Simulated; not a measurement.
# Nudged elastic band of NaB₁₆P₁₆ (charge +1) (part 2 of 3)

NaB₁₆P₁₆ (defect cell, 33 atoms in the cell, total charge +1); DFT PBE, scalar-relativistic, plane waves, PAW, no spin polarisation; cutoff 420 eV, 2×2×2 k-mesh, Gaussian smearing of 0.02 eV. The structure derives from a Materials Project entry. It belongs to a series of runs on one base structure; here: climbing-image band for the jump of Na by 2.65 A.

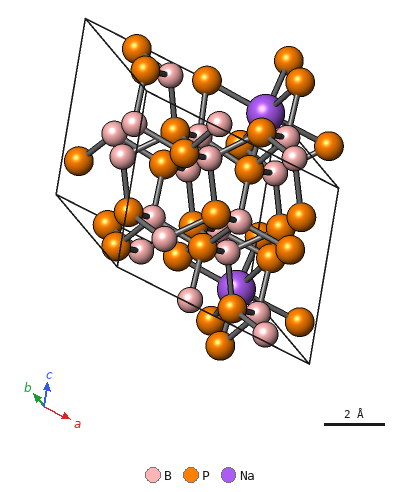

**Figure 1.** The input geometry (ball-and-stick view of the cell of the calculation, seen slightly off an axis; bonded neighbours outside the cell are drawn too).

What the program printed, continued
```
SCF iter   1: F=—  HF=-16089.386435 eV  |F-HF|=—  |Δ(HF+E_count)|=         —  Δρ=7.60e-3  dr2=2.02e-1  ethr=1.51e-4  ⟨swp⟩=7.2  Hψ=2155  notcnv=0  defer=2
preconditioner: auto → Resta (q_TF=auto, 2.303 Å⁻¹)  ε∞=5.1  [insulator: Δε(μ)=1.786 eV  Ē_g=10.655 eV  σ=0.020 eV  W_gap=1.00  n_scr=70 (ndim 8)  ℏωp=21.7 eV  f_vac=0.000  D(μ)=0.00/eV (n_scr^D=0)  ε∞_Penn≈5.1]
SCF iter   2: F=—  HF=-16089.344390 eV  |F-HF|=—  |Δ(HF+E_count)|=   4.20e-2  Δρ=3.88e-3  dr2=4.30e-2  ethr=1.48e-4  ⟨swp⟩=2.8  Hψ=581  notcnv=0
SCF iter   3: F=—  HF=-16089.334035 eV  |F-HF|=—  |Δ(HF+E_count)|=   1.04e-2  Δρ=5.97e-4  dr2=1.00e-3  ethr=3.16e-5  ⟨swp⟩=3.5  Hψ=826  notcnv=0  defer=54
SCF iter   4: F=—  HF=-16089.333937 eV  |F-HF|=—  |Δ(HF+E_count)|=   9.79e-5  Δρ=1.21e-4  dr2=4.93e-5  ethr=7.35e-7  ⟨swp⟩=3.0  Hψ=619  notcnv=0  defer=54
SCF iter   5: F=—  HF=-16089.333881 eV  |F-HF|=—  |Δ(HF+E_count)|=   5.66e-5  Δρ=2.33e-5  dr2=1.99e-6  ethr=3.62e-8  ⟨swp⟩=2.5  Hψ=618  notcnv=0  defer=54
SCF iter   6: F=—  HF=-16089.333882 eV  |F-HF|=—  |Δ(HF+E_count)|=   9.02e-7  Δρ=6.04e-6  dr2=1.88e-7  ethr=1.46e-9  ⟨swp⟩=2.0  Hψ=622  notcnv=0  defer=54
SCF iter   7: F=-16089.333882 eV  HF=-16089.333882 eV  |F-HF|=2.11e-9  |Δ(HF+E_count)|=   3.83e-8  Δρ=1.65e-6  dr2=1.02e-8  ethr=7.35e-11  ⟨swp⟩=4.0  Hψ=1232  notcnv=0
SCF 6 converged in 7 iterations: F = -16089.333882 eV  dr2 = 1.02e-8
  greatest PAW one-centre occupation: 1.003 electrons in one spin orbital (limit 2), on the Na atom at site 32 (counted from 0), in its partial waves of l = 1
NEB image 2
iter 1 solved again at ethr=2.77e-4 eV; its pass at ethr=3.10e-3 eV (dr2=3.76e-1 eV) is discarded
SCF iter   1: F=—  HF=-16087.434034 eV  |F-HF|=—  |Δ(HF+E_count)|=         —  Δρ=1.05e-2  dr2=3.67e-1  ethr=2.77e-4  ⟨swp⟩=7.2  Hψ=2155  notcnv=0
preconditioner: auto → Resta (q_TF=auto, 2.303 Å⁻¹)  ε∞=5.1  [insulator: Δε(μ)=1.708 eV  Ē_g=10.633 eV  σ=0.020 eV  W_gap=1.00  n_scr=70 (ndim 8)  ℏωp=21.7 eV  f_vac=0.000  D(μ)=0.00/eV (n_scr^D=0)  ε∞_Penn≈5.1]
SCF iter   2: F=—  HF=-16087.359316 eV  |F-HF|=—  |Δ(HF+E_count)|=   7.47e-2  Δρ=5.34e-3  dr2=7.72e-2  ethr=2.70e-4  ⟨swp⟩=2.8  Hψ=547  notcnv=0
SCF iter   3: F=—  HF=-16087.341295 eV  |F-HF|=—  |Δ(HF+E_count)|=   1.80e-2  Δρ=9.18e-4  dr2=2.32e-3  ethr=5.67e-5  ⟨swp⟩=3.8  Hψ=826  notcnv=0  defer=54
SCF iter   4: F=—  HF=-16087.341039 eV  |F-HF|=—  |Δ(HF+E_count)|=   2.56e-4  Δρ=1.77e-4  dr2=1.03e-4  ethr=1.70e-6  ⟨swp⟩=3.0  Hψ=605  notcnv=0  defer=54
SCF iter   5: F=—  HF=-16087.341066 eV  |F-HF|=—  |Δ(HF+E_count)|=   2.76e-5  Δρ=3.40e-5  dr2=4.46e-6  ethr=7.57e-8  ⟨swp⟩=2.5  Hψ=618  notcnv=0  defer=54
SCF iter   6: F=—  HF=-16087.341008 eV  |F-HF|=—  |Δ(HF+E_count)|=   5.81e-5  Δρ=9.12e-6  dr2=4.86e-7  ethr=3.28e-9  ⟨swp⟩=2.0  Hψ=633  notcnv=0  defer=54
SCF iter   7: F=-16087.341008 eV  HF=-16087.341008 eV  |F-HF|=4.87e-9  |Δ(HF+E_count)|=   9.87e-8  Δρ=2.25e-6  dr2=2.25e-8  ethr=7.35e-11  ⟨swp⟩=4.8  Hψ=1230  notcnv=0
SCF 7 converged in 7 iterations: F = -16087.341008 eV  dr2 = 2.25e-8
NEB image 3
iter 1 solved again at ethr=1.83e-4 eV; its pass at ethr=3.10e-3 eV (dr2=2.49e-1 eV) is discarded
SCF iter   1: F=—  HF=-16089.415529 eV  |F-HF|=—  |Δ(HF+E_count)|=         —  Δρ=8.38e-3  dr2=2.47e-1  ethr=1.83e-4  ⟨swp⟩=7.2  Hψ=2157  notcnv=0
preconditioner: auto → Resta (q_TF=auto, 2.303 Å⁻¹)  ε∞=5.1  [insulator: Δε(μ)=1.726 eV  Ē_g=10.653 eV  σ=0.020 eV  W_gap=1.00  n_scr=70 (ndim 8)  ℏωp=21.7 eV  f_vac=0.000  D(μ)=0.00/eV (n_scr^D=0)  ε∞_Penn≈5.1]
SCF iter   2: F=—  HF=-16089.363735 eV  |F-HF|=—  |Δ(HF+E_count)|=   5.18e-2  Δρ=4.30e-3  dr2=5.29e-2  ethr=1.82e-4  ⟨swp⟩=3.2  Hψ=646  notcnv=0
SCF iter   3: F=—  HF=-16089.351246 eV  |F-HF|=—  |Δ(HF+E_count)|=   1.25e-2  Δρ=6.61e-4  dr2=1.13e-3  ethr=3.89e-5  ⟨swp⟩=4.0  Hψ=810  notcnv=0  defer=54
SCF iter   4: F=—  HF=-16089.351186 eV  |F-HF|=—  |Δ(HF+E_count)|=   6.03e-5  Δρ=1.30e-4  dr2=5.07e-5  ethr=8.29e-7  ⟨swp⟩=2.8  Hψ=618  notcnv=0  defer=54
SCF iter   5: F=—  HF=-16089.351136 eV  |F-HF|=—  |Δ(HF+E_count)|=   4.94e-5  Δρ=2.02e-5  dr2=1.56e-6  ethr=3.73e-8  ⟨swp⟩=2.5  Hψ=622  notcnv=0  defer=54
SCF iter   6: F=—  HF=-16089.351137 eV  |F-HF|=—  |Δ(HF+E_count)|=   8.22e-7  Δρ=5.04e-6  dr2=1.55e-7  ethr=7.35e-11  ⟨swp⟩=5.0  Hψ=1341  notcnv=0
SCF iter   7: F=-16089.351137 eV  HF=-16089.351137 eV  |F-HF|=2.14e-9  |Δ(HF+E_count)|=   2.96e-8  Δρ=1.22e-6  dr2=6.74e-9  ethr=7.35e-11  ⟨swp⟩=4.0  Hψ=1150  notcnv=0
SCF 8 converged in 7 iterations: F = -16089.351137 eV  dr2 = 6.74e-9
NEB iter   2: max|band force component| = 1.731e0 eV/Å  barrier→ = 3.7106 eV  barrier← = 3.7106 eV  Δτ_max = 0.0638 Å  (21 SCF iters)
[... from here on the SCF iterations and repeated set-up lines of each step are left out, up to the last step ...]
NEB image 1
SCF 9 converged in 6 iterations: F = -16089.551581 eV  dr2 = 5.38e-8
NEB image 2
SCF 10 converged in 7 iterations: F = -16087.764285 eV  dr2 = 7.68e-9
NEB image 3
SCF 11 converged in 6 iterations: F = -16089.486597 eV  dr2 = 5.48e-8
NEB iter   3: max|band force component| = 4.238e-1 eV/Å  barrier→ = 3.2873 eV  barrier← = 3.2873 eV  CI = image 2  Δτ_max = 0.0254 Å  (19 SCF iters)
NEB image 1
SCF 12 converged in 5 iterations: F = -16089.541148 eV  dr2 = 8.49e-8
NEB image 2
SCF 13 converged in 6 iterations: F = -16087.792261 eV  dr2 = 1.38e-8
NEB image 3
SCF 14 converged in 5 iterations: F = -16089.505832 eV  dr2 = 5.88e-8
NEB iter   4: max|band force component| = 7.042e-2 eV/Å  barrier→ = 3.2593 eV  barrier← = 3.2593 eV  CI = image 2  Δτ_max = 0.0061 Å  (16 SCF iters)
NEB image 1
iter 1 solved again at ethr=4.31e-7 eV; its pass at ethr=3.10e-3 eV (dr2=5.86e-4 eV) is discarded
SCF iter   1: F=—  HF=-16089.537190 eV  |F-HF|=—  |Δ(HF+E_count)|=         —  Δρ=3.92e-4  dr2=6.11e-4  ethr=4.31e-7  ⟨swp⟩=4.8  Hψ=1501  notcnv=0  defer=2
preconditioner: auto → Resta (q_TF=auto, 2.303 Å⁻¹)  ε∞=5.1  [insulator: Δε(μ)=1.729 eV  Ē_g=10.644 eV  σ=0.020 eV  W_gap=1.00  n_scr=70 (ndim 8)  ℏωp=21.7 eV  f_vac=0.000  D(μ)=0.00/eV (n_scr^D=0)  ε∞_Penn≈5.1]
SCF iter   2: F=—  HF=-16089.537056 eV  |F-HF|=—  |Δ(HF+E_count)|=   1.34e-4  Δρ=1.99e-4  dr2=1.33e-4  ethr=4.31e-7  ⟨swp⟩=1.2  Hψ=442  notcnv=0
SCF iter   3: F=—  HF=-16089.537013 eV  |F-HF|=—  |Δ(HF+E_count)|=   4.23e-5  Δρ=2.74e-5  dr2=2.40e-6  ethr=9.77e-8  ⟨swp⟩=2.2  Hψ=559  notcnv=0
SCF iter   4: F=—  HF=-16089.536938 eV  |F-HF|=—  |Δ(HF+E_count)|=   7.56e-5  Δρ=6.87e-6  dr2=2.00e-7  ethr=1.77e-9  ⟨swp⟩=2.0  Hψ=667  notcnv=0
SCF iter   5: F=-16089.536938 eV  HF=-16089.536938 eV  |F-HF|=5.40e-10  |Δ(HF+E_count)|=   3.98e-8  Δρ=1.41e-6  dr2=1.14e-8  ethr=7.35e-11  ⟨swp⟩=4.0  Hψ=1110  notcnv=0
SCF 15 converged in 5 iterations: F = -16089.536938 eV  dr2 = 1.14e-8
NEB image 2
iter 1 solved again at ethr=6.97e-7 eV; its pass at ethr=3.10e-3 eV (dr2=9.48e-4 eV) is discarded
SCF iter   1: F=—  HF=-16087.793552 eV  |F-HF|=—  |Δ(HF+E_count)|=         —  Δρ=4.99e-4  dr2=9.80e-4  ethr=6.97e-7  ⟨swp⟩=5.0  Hψ=1500  notcnv=0
preconditioner: auto → Resta (q_TF=auto, 2.303 Å⁻¹)  ε∞=5.2  [insulator: Δε(μ)=1.634 eV  Ē_g=10.619 eV  σ=0.020 eV  W_gap=1.00  n_scr=70 (ndim 8)  ℏωp=21.7 eV  f_vac=0.000  D(μ)=0.00/eV (n_scr^D=0)  ε∞_Penn≈5.2]
SCF iter   2: F=—  HF=-16087.793342 eV  |F-HF|=—  |Δ(HF+E_count)|=   2.10e-4  Δρ=2.43e-4  dr2=1.73e-4  ethr=6.97e-7  ⟨swp⟩=2.2  Hψ=548  notcnv=0
SCF iter   3: F=—  HF=-16087.793296 eV  |F-HF|=—  |Δ(HF+E_count)|=   4.60e-5  Δρ=5.09e-5  dr2=7.91e-6  ethr=1.27e-7  ⟨swp⟩=2.0  Hψ=638  notcnv=0
SCF iter   4: F=—  HF=-16087.793257 eV  |F-HF|=—  |Δ(HF+E_count)|=   3.92e-5  Δρ=8.33e-6  dr2=3.56e-7  ethr=5.82e-9  ⟨swp⟩=2.0  Hψ=668  notcnv=0
SCF iter   5: F=-16087.793257 eV  HF=-16087.793257 eV  |F-HF|=7.78e-9  |Δ(HF+E_count)|=   6.81e-8  Δρ=2.47e-6  dr2=3.42e-8  ethr=7.35e-11  ⟨swp⟩=4.2  Hψ=1191  notcnv=0
SCF 16 converged in 5 iterations: F = -16087.793257 eV  dr2 = 3.42e-8
NEB image 3
iter 1 solved again at ethr=3.49e-7 eV; its pass at ethr=3.10e-3 eV (dr2=4.75e-4 eV) is discarded
SCF iter   1: F=—  HF=-16089.507560 eV  |F-HF|=—  |Δ(HF+E_count)|=         —  Δρ=3.46e-4  dr2=4.87e-4  ethr=3.49e-7  ⟨swp⟩=3.8  Hψ=1454  notcnv=0
preconditioner: auto → Resta (q_TF=auto, 2.303 Å⁻¹)  ε∞=5.1  [insulator: Δε(μ)=1.691 eV  Ē_g=10.649 eV  σ=0.020 eV  W_gap=1.00  n_scr=70 (ndim 8)  ℏωp=21.7 eV  f_vac=0.000  D(μ)=0.00/eV (n_scr^D=0)  ε∞_Penn≈5.1]
SCF iter   2: F=—  HF=-16089.507452 eV  |F-HF|=—  |Δ(HF+E_count)|=   1.08e-4  Δρ=1.67e-4  dr2=8.23e-5  ethr=3.49e-7  ⟨swp⟩=2.5  Hψ=548  notcnv=0
SCF iter   3: F=—  HF=-16089.507364 eV  |F-HF|=—  |Δ(HF+E_count)|=   8.82e-5  Δρ=3.48e-5  dr2=3.41e-6  ethr=6.05e-8  ⟨swp⟩=2.2  Hψ=626  notcnv=0
SCF iter   4: F=—  HF=-16089.507364 eV  |F-HF|=—  |Δ(HF+E_count)|=   1.74e-7  Δρ=5.47e-6  dr2=1.38e-7  ethr=2.51e-9  ⟨swp⟩=2.0  Hψ=668  notcnv=0
SCF iter   5: F=-16089.507364 eV  HF=-16089.507364 eV  |F-HF|=3.49e-10  |Δ(HF+E_count)|=   4.69e-8  Δρ=1.39e-6  dr2=1.06e-8  ethr=7.35e-11  ⟨swp⟩=4.0  Hψ=1097  notcnv=0
SCF 17 converged in 5 iterations: F = -16089.507364 eV  dr2 = 1.06e-8
NEB image 1
NSCF: frozen V_eff on 4 k-points
NEB image 3
NSCF: frozen V_eff on 4 k-points
NEB image 2
NSCF: frozen V_eff on 4 k-points
the band table was solved once a step of the walk had ended and its energy, with any forces and stress, was formed, with the checks that follow a solve (1914 applications of the Hamiltonian). They found nothing against the state; the energy, forces and stress were not computed again (output.eigenvalues in the input reference)
NEB iter   5: max|band force component| = 2.260e-2 eV/Å  barrier→ = 3.2583 eV  barrier← = 3.2583 eV  CI = image 2  Δτ_max = 0.0000 Å  (15 SCF iters)
```

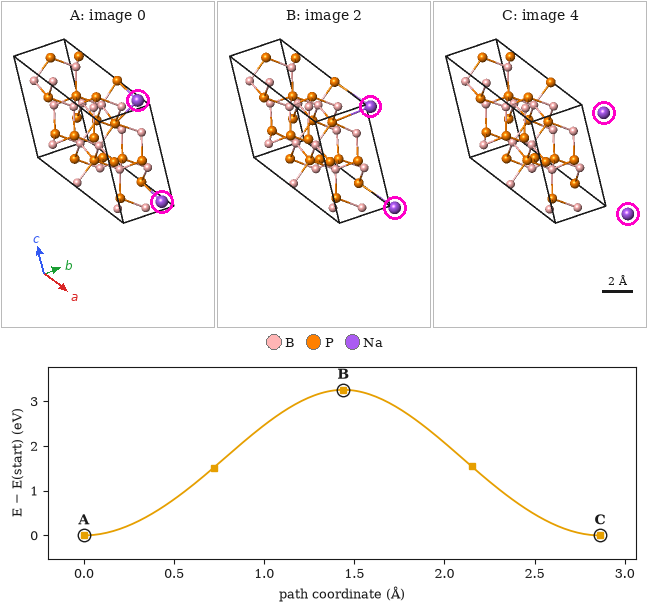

**Figure 2.** Images of the last band (counted from 0; ball-and-stick, reduced simulation cell, seen slightly off an axis), with the moving atom and its periodic copies ringed, above the energy along the path; the line is a cubic interpolation that uses the forces. The highest image is number 2, 3.258 eV above the start and 3.258 eV above the end (the climbing image); start and end have the same energy. The path is 2.86 Å long, and Na33 moves most (2.65 Å). The band converged in 5 iterations.

```
SCF converged after 5 iterations
Free energy (F): -16087.793257 eV
Harris-Foulkes:  -16087.793257 eV  (|F-HF|=7.78e-9)
Internal energy: -16087.793257 eV  (E = F + TS)
E sigma→0 (E₀):  -16087.793257 eV
Fermi energy:    10.190674 eV
--- Per-component energies (eV) ---
  E_band       = 217.615173
  E_kinetic    = 2067.605920
  E_local      = -2536.758971  (includes V_loc(G=0)·N_el)
  E_nonlocal   = 839.380601
  E_hartree    = 850.373790
  E_xc         = -1551.805193
  E_vxc        = -1652.513672  (∫ρ·V_xc dr)
  E_paw        = -10629.970850  (= ΣΔE_a)
  E_vpaw       = -200.845894  (= ΣTr[D̂ρ^β])
  E_aug_tail   = -0.000010  (compensation charges beyond the density's cutoff)
  E_ewald      = -5126.618543
  E_smearing   = -0.000000  (= −TS)
  E_closure    = 0.000000  (closes the sum)
  E_deformation_potential = 16.747785  (in the stress; not in F)
  Σ components = -16087.793257   (vs F -16087.793257, Δ=0.00e0)
--- Forces (eV/Å), atoms counted from 1 ---
  atom   1  B      0.00071164     0.00012029    -0.00580308
  atom   2  B      0.00025694    -0.00066291    -0.00580223
  atom   3  B      0.00034309     0.00037026    -0.00120197
  atom   4  B      0.00095720     0.00325658    -0.00208771
  atom   5  B      0.00358296    -0.00205856    -0.00185917
  atom   6  B     -0.00104438     0.00060829    -0.00491882
  atom   7  B     -0.00015768    -0.00048415    -0.00120257
  atom   8  B     -0.00234723    -0.00246247    -0.00207719
  atom   9  B      0.00332575     0.00015021     0.00659385
  atom  10  B      0.00153303    -0.00295304     0.00659930
  atom  11  B     -0.00464782    -0.00014666     0.00308898
  atom  12  B      0.00784455    -0.01821082    -0.00296096
  atom  13  B     -0.00179701     0.00108419    -0.00517936
  atom  14  B      0.00375467    -0.00216662     0.00119235
  atom  15  B     -0.00218513     0.00409202     0.00308952
  atom  16  B      0.01973867     0.00232089    -0.00294187
  atom  17  P     -0.00855796    -0.00088818     0.01582294
  atom  18  P     -0.00350749     0.00784424     0.01583181
  atom  19  P      0.00020547     0.00916687     0.01935804
  atom  20  P      0.00089465    -0.01063104     0.01095614
  atom  21  P      0.00597137    -0.00346217     0.02161166
  atom  22  P     -0.00765988     0.00440673     0.00770292
  atom  23  P     -0.00786813    -0.00480257     0.01937569
  atom  24  P      0.00966174     0.00454263     0.01095821
  atom  25  P     -0.00230189     0.00141350    -0.01450512
  atom  26  P     -0.00237601     0.00128685    -0.01451335
  atom  27  P     -0.00614724    -0.00896990    -0.00855226
  atom  28  P      0.00898030     0.00857263    -0.02243069
  atom  29  P     -0.01206583     0.00695378    -0.02010503
  atom  30  P      0.00949444    -0.00547768    -0.00527253
  atom  31  P      0.00469892     0.00981170    -0.00854736
  atom  32  P     -0.00294397    -0.01205874    -0.02243992
  atom  33  Na    -0.01636192     0.00944187     0.01022460
  max |Σ_I F_I| component: 1.42e-5 eV/Å
--- Band table (eV) ---
  k-point 0: bands = ["-42.7009", "-14.9307", "-14.9151", "-14.5719", "-5.0119", "-4.8983", "-4.7420", "-4.4926", "-3.0272", "-2.9242", "-2.8145", "-2.6501", "-2.4895", "-2.4338", "-2.0521", "-1.7057", "-1.4462", "-1.3891", "-1.1917", "-1.1660", "0.6319", "0.7468", "1.1880", "1.5158", "1.7752", "1.7798", "1.9750", "2.0410", "2.3091", "2.3606", "2.4291", "2.5592", "2.9979", "3.2164", "4.1825", "4.2986", "4.5825", "4.6473", "4.7907", "4.8727", "5.0331", "5.0464", "5.3754", "5.3771", "5.4259", "5.6468", "5.7900", "5.7972", "6.0757", "6.0855", "6.2385", "6.3251", "6.3809", "6.4226", "6.4836", "6.5358", "6.6455", "6.8609", "7.2343", "7.3849", "7.6776", "7.7326", "7.7605", "7.8253", "8.0424", "8.0785", "8.1449", "8.4097", "11.0072", "11.1900", "11.5646", "11.8080", "12.0744", "12.0824", "12.2170", "12.2689", "12.6022", "12.6891", "13.1444", "13.2306", "13.3473", "13.4118", "13.4459", "13.5606", "13.9303", "13.9467", "14.0925", "14.1079", "14.2377", "14.4122", "14.6521", "14.7258", "14.8018", "14.8999", "14.9659", "15.0234", "15.1117", "15.1683", "15.2734", "15.3314", "15.5826"]
  k-point 1: bands = ["-42.7009", "-14.9307", "-14.9151", "-14.5719", "-5.6652", "-4.1781", "-3.9557", "-3.9527", "-3.8346", "-3.5702", "-2.9176", "-2.7418", "-2.5537", "-2.2210", "-2.0735", "-2.0316", "-1.8314", "-1.3901", "-1.2255", "-1.1910", "0.6739", "1.3857", "1.4155", "1.7585", "1.8441", "2.0721", "2.1230", "2.1913", "2.2178", "2.9013", "2.9453", "3.6204", "3.6334", "3.7698", "3.9496", "3.9837", "4.0051", "4.1810", "4.2428", "4.3476", "4.3733", "4.6037", "4.7219", "4.8281", "5.0539", "5.1057", "5.2931", "5.4533", "5.4847", "5.7126", "5.8111", "6.4085", "6.6586", "6.7998", "6.8903", "6.9618", "6.9801", "7.0634", "7.3813", "7.4227", "7.5162", "7.5836", "7.6530", "7.7724", "7.9710", "7.9728", "9.3686", "9.3741", "11.2082", "12.0900", "12.1532", "12.3497", "12.4018", "12.4142", "12.5772", "12.5773", "12.8407", "12.9327", "12.9873", "13.1668", "13.2776", "13.3592", "13.5242", "13.5647", "13.5731", "13.6366", "13.8032", "13.9005", "13.9376", "14.0049", "14.2777", "14.7079", "14.7303", "14.8820", "14.9349", "14.9448", "15.0250", "15.2776", "15.3065", "15.6017", "15.6757"]
  k-point 2: bands = ["-42.7009", "-14.9307", "-14.9151", "-14.5719", "-5.5026", "-4.5176", "-4.3697", "-4.0336", "-3.6180", "-3.0499", "-2.9861", "-2.6841", "-2.5908", "-2.4642", "-2.2644", "-1.7049", "-1.6325", "-1.1522", "-1.1156", "-0.9046", "0.8179", "1.1035", "1.1439", "1.3110", "1.4033", "1.6064", "2.0873", "2.1897", "2.5296", "2.5725", "2.8647", "2.9377", "3.0240", "3.3099", "3.9908", "4.1534", "4.3795", "4.4533", "4.5099", "4.6340", "4.7306", "4.9236", "5.4108", "5.4676", "5.5026", "5.5452", "5.6347", "5.9563", "6.0435", "6.2124", "6.3483", "6.4376", "6.4748", "6.5262", "6.5874", "6.6268", "6.6687", "6.8165", "6.8772", "6.9062", "6.9354", "7.2841", "7.6748", "7.7452", "7.9527", "8.0877", "8.7498", "9.0698", "11.4412", "11.6342", "12.0048", "12.2603", "12.3470", "12.3803", "12.4766", "12.6099", "12.6531", "12.7853", "12.9216", "13.0922", "13.3045", "13.3396", "13.4542", "13.5957", "13.7621", "13.8748", "13.9626", "14.0354", "14.1396", "14.2688", "14.4216", "14.5743", "14.6324", "14.7212", "14.9372", "14.9845", "15.0758", "15.3529", "15.6121", "15.6873", "15.7527"]
```

Cost: a run of the PBE path search behind this (33 atoms in its input) took 1.7 min of wall time on 4 threads of Intel Xeon Platinum 8259CL (Skylake/Cascade Lake), with a peak memory of 1.5 GiB. The command was `dft run input.yaml --threads 4 --pin off --max-ram 8192MiB --backend cpu --events-out ev --progress --plain --runs-dir out`. The host was shared, and the program was a development build.
